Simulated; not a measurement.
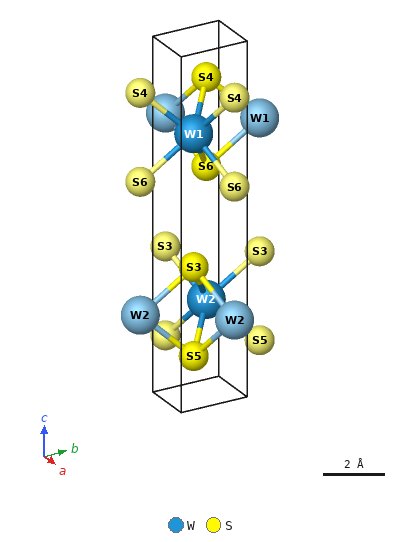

Fig. 1: The structure as given in the input (ball-and-stick view of the cell of the calculation, seen slightly off an axis; neighbours outside the cell are drawn fainter; atoms are numbered from 1 in the order of the input). An atom can appear more than once, as a periodic image.

# Two runs on WS2

System: WS2 (P6₃/mmc, 6 atoms in the cell).
Method of run 1: Kohn-Sham DFT of a periodic cell, PBE, built-in PAW, no spin polarisation.

The structure derives from an entry of the Crystallography Open Database. Text and figures count atoms from 1; the logs count them from 0 in places.

Input, run 1:
```yaml
crystal:
  lattice:
    - [3.18, 0.0, 0.0]
    - [-1.59, 2.753960784, 0.0]
    - [0.0, 0.0, 12.0]
  atoms:
    - { symbol: W, position: [0.6666666667, 0.3333333333, 0.75] }
    - { symbol: W, position: [0.3333333333, 0.6666666667, 0.25] }
    - { symbol: S, position: [0.6666666667, 0.3333333333, 0.375] }
    - { symbol: S, position: [0.3333333333, 0.6666666667, 0.875] }
    - { symbol: S, position: [0.6666666667, 0.3333333333, 0.125] }
    - { symbol: S, position: [0.3333333333, 0.6666666667, 0.625] }
hamiltonian:
  xc: pbe
  pseudopotentials: { kind: paw }
kpoints:
  mp_grid: { grid: [8, 8, 2] }
scf:
  occupations: { method: fermi_dirac, width: 0.05 }
output:
  forces: true
  stress: true
  eigenvalues: true
```

Command:
```bash
dft run input.yaml --threads 2 --pin off --max-ram 5632MiB --backend cpu --events-out ev --progress --plain --runs-dir out
```

Hardware: 2 threads of Arm Neoverse V2, 24 GiB of memory available, shared host.

Output, shortened to warnings, some set-up lines, iterations and results (run 1):
```
Basis set: ecut = 420 eV, 2069 PW (Γ), exchange–correlation on 48×48×162 points (8 copies of the dense FFT grid, shifted against one another)
Symmetry: 24 space group operations
k-points: 20 of 128
Initial density: superposition of atomic densities (neutral atoms: chi_scale 0, normalization atom), corrected by the library's trained network
[...]
SCF iter   1: F=—  HF=-24382.518913 eV  |F-HF|=—  |Δ(HF+E_count)|=         —  Δρ=5.05e-3  dr2=9.72e-3  ethr=1.77e-3  ⟨swp⟩=6.2  Hψ=2992  notcnv=0
SCF iter   2: F=—  HF=-24382.522969 eV  |F-HF|=—  |Δ(HF+E_count)|=   4.06e-3  Δρ=2.77e-3  dr2=2.34e-3  ethr=1.87e-5  ⟨swp⟩=2.0  Hψ=1065  notcnv=0  defer=2
SCF iter   3: F=—  HF=-24382.527328 eV  |F-HF|=—  |Δ(HF+E_count)|=   4.36e-3  Δρ=6.57e-4  dr2=2.59e-4  ethr=4.49e-6  ⟨swp⟩=2.0  Hψ=934  notcnv=0  defer=2
SCF iter   4: F=—  HF=-24382.527524 eV  |F-HF|=—  |Δ(HF+E_count)|=   1.96e-4  Δρ=9.59e-5  dr2=2.12e-5  ethr=4.98e-7  ⟨swp⟩=2.0  Hψ=970  notcnv=0  defer=2
SCF iter   5: F=—  HF=-24382.527531 eV  |F-HF|=—  |Δ(HF+E_count)|=   6.76e-6  Δρ=3.87e-5  dr2=1.81e-6  ethr=4.07e-8  ⟨swp⟩=2.0  Hψ=874  notcnv=0  defer=2
SCF iter   6: F=—  HF=-24382.527532 eV  |F-HF|=—  |Δ(HF+E_count)|=   9.99e-7  Δρ=9.34e-6  dr2=1.02e-7  ethr=3.49e-9  ⟨swp⟩=2.0  Hψ=961  notcnv=0  defer=2
SCF iter   7: F=-24382.527532 eV  HF=-24382.527532 eV  |F-HF|=3.91e-9  |Δ(HF+E_count)|=   1.02e-7  Δρ=1.41e-6  dr2=2.50e-9  ethr=1.92e-10  ⟨swp⟩=6.0  Hψ=2499  notcnv=0
SCF 1 converged in 7 iterations: F = -24382.527532 eV  dr2 = 2.50e-9
SCF converged after 7 iterations
Free energy (F): -24382.527532 eV
Harris-Foulkes:  -24382.527532 eV  (|F-HF|=3.91e-9)
Internal energy: -24382.527523 eV  (E = F + TS)
E sigma→0 (E₀):  -24382.527528 eV
Entropy (-TS):   -0.000009 eV (-0.002 meV/atom)
Fermi energy:    12.643201 eV
--- Per-component energies (eV) ---
  E_band       = -365.885925
  E_kinetic    = 1340.989788
  E_local      = -3478.745356  (includes V_loc(G=0)·N_el)
  E_nonlocal   = 115.248947
  E_hartree    = 1380.674229
  E_xc         = -927.262858
  E_vxc        = -833.989469  (∫ρ·V_xc dr)
  E_paw        = -19526.838282  (= ΣΔE_a)
  E_vpaw       = -270.740584  (= ΣTr[D̂ρ^β])
  E_aug_tail   = -0.000119  (compensation charges beyond the density's cutoff)
  E_ewald      = -3286.593871
  E_smearing   = -0.000009  (= −TS)
  E_closure    = -0.000000  (closes the sum)
  Σ components = -24382.527532   (vs F -24382.527532, Δ=0.00e0)
--- Forces (eV/Å), atoms counted from 1 ---
  atom   1  W      0.00000000    -0.00000000     0.00000000
  atom   2  W      0.00000000     0.00000000     0.00000000
  atom   3  S      0.00000000    -0.00000000     1.43081310
  atom   4  S     -0.00000000     0.00000000     1.43081310
  atom   5  S     -0.00000000    -0.00000000    -1.43081310
  atom   6  S     -0.00000000     0.00000000    -1.43081310
  max |Σ_I F_I| component: 4.44e-16 eV/Å
--- Stress (GPa, compression-positive) ---
        6.629185       0.000000       0.000000
       -0.000000       6.629185       0.000000
        0.000000       0.000000      16.807859
  P = ⅓ Tr σ = 10.0221 GPa (100.221 kbar)
```

Run 2 used a changed input.

The two runs side by side:

```csv
quantity,run 1,run 2
outcome,converged,converged
free energy per atom (eV),−4063.7546,−4063.8000
gap on the mesh (eV),0.90,1.19
pressure (GPa),10.02,2.28
volume per atom (Å³),17.52,18.24
largest force (eV/Å),1.431,0.130
SCF iterations,7,6
irreducible k-points,20,20
plane waves at Γ,2069,2129
wall time (shared host),1.6 s,1.6 s
```

What was changed in the input?

The change (lines with − go, lines with + come):
```diff
-    - [0.0, 0.0, 12.0]
+    - [0.0, 0.0, 12.5]
```

With the same functional and potentials, run 2 lies 45.4 meV per atom lower. The gap on the mesh goes from 0.90 to 1.19 eV. The pressure goes from 10.02 to 2.28 GPa. The largest force goes from 1.431 to 0.130 eV/Å. The volume per atom goes from 17.52 to 18.24 Å³. The SCF takes 6 iterations against 7. The plane waves at Γ go from 2069 to 2129.

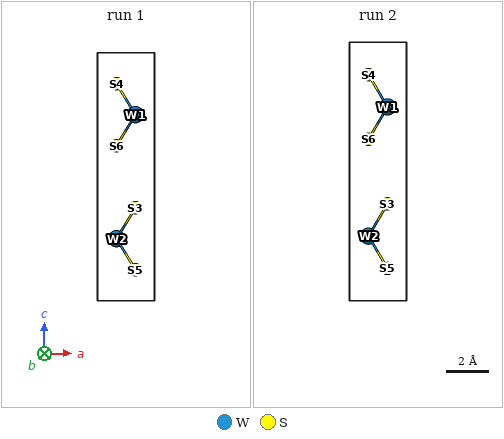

Fig. 2: The two input geometries at one scale (ball-and-stick view of the cell of the calculation, along the b axis). No atom moves by more than 0.005 Å relative to the cell. Cell: a = b stay at 3.180 Å, c 12.000 → 12.500 Å (+4.2 %). Volume +4.2 %. Among the contacts that change: W1–S4 2.371 → 2.411 Å.

Output, shortened to warnings, some set-up lines, iterations and results (run 2):
```
Basis set: ecut = 420 eV, 2129 PW (Γ), exchange–correlation on 48×48×180 points (8 copies of the dense FFT grid, shifted against one another)
Symmetry: 24 space group operations
k-points: 20 of 128
Initial density: superposition of atomic densities (neutral atoms: chi_scale 0, normalization atom), corrected by the library's trained network
[...]
SCF iter   1: F=—  HF=-24382.790575 eV  |F-HF|=—  |Δ(HF+E_count)|=         —  Δρ=5.07e-3  dr2=1.58e-2  ethr=1.77e-3  ⟨swp⟩=6.2  Hψ=2959  notcnv=0
SCF iter   2: F=—  HF=-24382.795137 eV  |F-HF|=—  |Δ(HF+E_count)|=   4.56e-3  Δρ=2.71e-3  dr2=2.07e-3  ethr=3.03e-5  ⟨swp⟩=2.0  Hψ=1048  notcnv=0
SCF iter   3: F=—  HF=-24382.798889 eV  |F-HF|=—  |Δ(HF+E_count)|=   3.75e-3  Δρ=1.17e-3  dr2=4.39e-4  ethr=3.99e-6  ⟨swp⟩=2.4  Hψ=962  notcnv=0
SCF iter   4: F=—  HF=-24382.799808 eV  |F-HF|=—  |Δ(HF+E_count)|=   9.19e-4  Δρ=6.39e-5  dr2=5.21e-6  ethr=8.44e-7  ⟨swp⟩=2.0  Hψ=961  notcnv=0
SCF iter   5: F=—  HF=-24382.799822 eV  |F-HF|=—  |Δ(HF+E_count)|=   1.36e-5  Δρ=1.38e-5  dr2=2.30e-7  ethr=1.00e-8  ⟨swp⟩=2.0  Hψ=1056  notcnv=0
SCF iter   6: F=-24382.799822 eV  HF=-24382.799822 eV  |F-HF|=1.38e-8  |Δ(HF+E_count)|=   4.63e-8  Δρ=4.86e-6  dr2=3.29e-8  ethr=1.92e-10  ⟨swp⟩=7.2  Hψ=2772  notcnv=0
SCF 1 converged in 6 iterations: F = -24382.799822 eV  dr2 = 3.29e-8
SCF converged after 6 iterations
Free energy (F): -24382.799822 eV
Harris-Foulkes:  -24382.799822 eV  (|F-HF|=1.38e-8)
Internal energy: -24382.799821 eV  (E = F + TS)
E sigma→0 (E₀):  -24382.799822 eV
Entropy (-TS):   -0.000001 eV (-0.000 meV/atom)
Fermi energy:    11.794197 eV
--- Per-component energies (eV) ---
  E_band       = -396.022415
  E_kinetic    = 1332.609778
  E_local      = -3640.443443  (includes V_loc(G=0)·N_el)
  E_nonlocal   = 114.704318
  E_hartree    = 1448.729261
  E_xc         = -924.383411
  E_vxc        = -830.174620  (∫ρ·V_xc dr)
  E_paw        = -19526.253091  (= ΣΔE_a)
  E_vpaw       = -270.179194  (= ΣTr[D̂ρ^β])
  E_aug_tail   = -0.000119  (compensation charges beyond the density's cutoff)
  E_ewald      = -3187.763116
  E_smearing   = -0.000001  (= −TS)
  E_closure    = -0.000000  (closes the sum)
  Σ components = -24382.799822   (vs F -24382.799822, Δ=0.00e0)
--- Forces (eV/Å), atoms counted from 1 ---
  atom   1  W      0.00000000    -0.00000000    -0.00000000
  atom   2  W     -0.00000000     0.00000000     0.00000000
  atom   3  S      0.00000000    -0.00000000     0.12959768
  atom   4  S     -0.00000000     0.00000000     0.12959768
  atom   5  S      0.00000000    -0.00000000    -0.12959768
  atom   6  S     -0.00000000     0.00000000    -0.12959768
  max |Σ_I F_I| component: 6.94e-18 eV/Å
--- Stress (GPa, compression-positive) ---
        1.663981      -0.000000      -0.000000
        0.000000       1.663981      -0.000000
       -0.000000      -0.000000       3.508614
  P = ⅓ Tr σ = 2.2789 GPa (22.789 kbar)
```

For both runs: Spin–orbit coupling is left out, which matters for W.
